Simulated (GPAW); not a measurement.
Input of the run:

run.py:
```python
import spglib
from ase import Atoms
from ase.dft.bandgap import bandgap
from ase.io import read, write
from ase.units import GPa
from gpaw import GPAW, PW

atoms = read('BaTiO3.cif')
cell, positions, numbers = spglib.find_primitive(
    (atoms.cell[:], atoms.get_scaled_positions(), atoms.numbers), symprec=1e-4)
atoms = Atoms(numbers, cell=cell, scaled_positions=positions, pbc=True)

calc = GPAW(mode=PW(800),
            xc='PBE',
            kpts={'size': (4, 4, 4), 'gamma': True},
            occupations={'name': 'fermi-dirac', 'width': 0.05},
            setups={'Ti': ':d,7.0'},
            nbands=36,
            convergence={'density': 1e-05, 'energy': 1e-05},
            maxiter=150,
            txt='gpaw.txt')
atoms.calc = calc
energy = atoms.get_potential_energy()
forces = atoms.get_forces()
stress = atoms.get_stress()
calc.write('gs.gpw')
write('result.traj', atoms)
print(f'Energy: {energy:.6f} eV')
print('Forces (eV/A):')
print(forces.round(4))
print('Stress (GPa):', (stress / GPa).round(3))
print('Fermi level:', round(calc.get_fermi_level(), 4), 'eV')
print(f'Gap: {bandgap(calc)[0]:.4f} eV, direct: {bandgap(calc, direct=True)[0]:.4f} eV')

path = atoms.cell.bandpath('GXSRAZGYX1A1TY,ZT', npoints=80, eps=1e-4)
bs_calc = calc.fixed_density(kpts=path, symmetry='off', nbands=53,
                             convergence={'bands': 'CBM+6.0', 'eigenstates': 1e-6}, txt='bands.txt')
bs = bs_calc.band_structure()
bs.write('bs.json')
print(f'Gap on the path: {bandgap(bs_calc)[0]:.4f} eV')
```

BaTiO3.cif:
```cif
data_BaTiO3
_cell_length_a 3.98550000
_cell_length_b 5.67380000
_cell_length_c 5.69030000
_cell_angle_alpha 90.00000000
_cell_angle_beta 90.00000000
_cell_angle_gamma 90.00000000
_space_group_name_H-M_alt 'Amm2'
_space_group_name_Hall 'A 2 -2'
_space_group_IT_number 38
loop_
_space_group_symop_operation_xyz
'x,y,z'
'-x,-y,z'
'-x,y,z'
'x,-y,z'
'x,y+1/2,z+1/2'
'-x,-y+1/2,z+1/2'
'-x,y+1/2,z+1/2'
'x,-y+1/2,z+1/2'
loop_
_atom_site_label
_atom_site_type_symbol
_atom_site_symmetry_multiplicity
_atom_site_Wyckoff_symbol
_atom_site_fract_x
_atom_site_fract_y
_atom_site_fract_z
_atom_site_occupancy
Ba1 Ba 2 a 0.0000000000 0.0000000000 0.0000000000 1
Ti1 Ti 2 b 0.5000000000 0.5000000000 0.0124000000 1
O1 O 4 e 0.5000000000 0.7433000000 0.2485400000 1
O2 O 2 a 0.0000000000 0.5000000000 0.9874000000 1
```

System: BaTiO3, space group Amm2 (No. 38), 5 atoms in the primitive cell.

Method: PBE, Ti d U = 7 eV, GPAW PAW data sets (gpaw-data 1.2.1), no spin polarisation, no spin-orbit coupling, 4×4×4 k mesh, 800 eV cutoff (GPAW 26.7.0).

What will the band structure look like? The path is Γ–X–S–R–A–Z–Γ–Y|X1–A1|T–Y|Z–T.

A semiconductor. The gap along this path is 2.92 eV and indirect, from the valence-band top at A to the conduction-band bottom at Γ; the smallest direct gap is 3.18 eV, at Γ. At R the top valence band lies only 0.08 eV lower. The top valence level at A is a single band, not degenerate (spin aside). The next level lies only 0.01 eV lower. The top valence band spans 1.0 eV and the lowest conduction band 2.4 eV. The direct gaps are 5.35 eV at A, 4.08 eV at S and 4.83 eV at X.

The k mesh is coarse. The cell is at 7 GPa in this functional. In reduced coordinates of the cell that was run, X is (0, 0.499, −0.499), S is (0, 0, −0.5), R is (−0.5, 0, −0.5), A is (−0.5, 0.499, −0.499), Z is (−0.5, 0, 0), Y is (0, −0.5, −0.5), X1 is (0, −0.499, −0.501), A1 is (−0.5, −0.499, −0.501) and T is (−0.5, −0.5, −0.5).

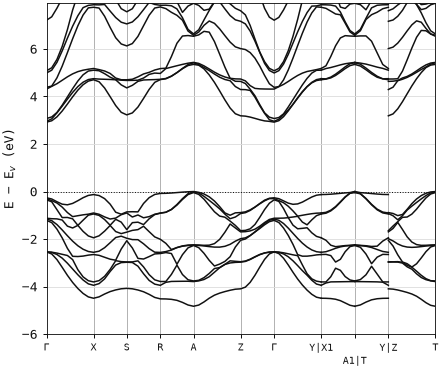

Band structure. Energies are counted from the top of the valence band.

Time and hardware: the PBE+U band structure behind this (5 atoms in its input) took 2.6 min of wall time on one thread of Arm Neoverse V2. The host was shared with other jobs.
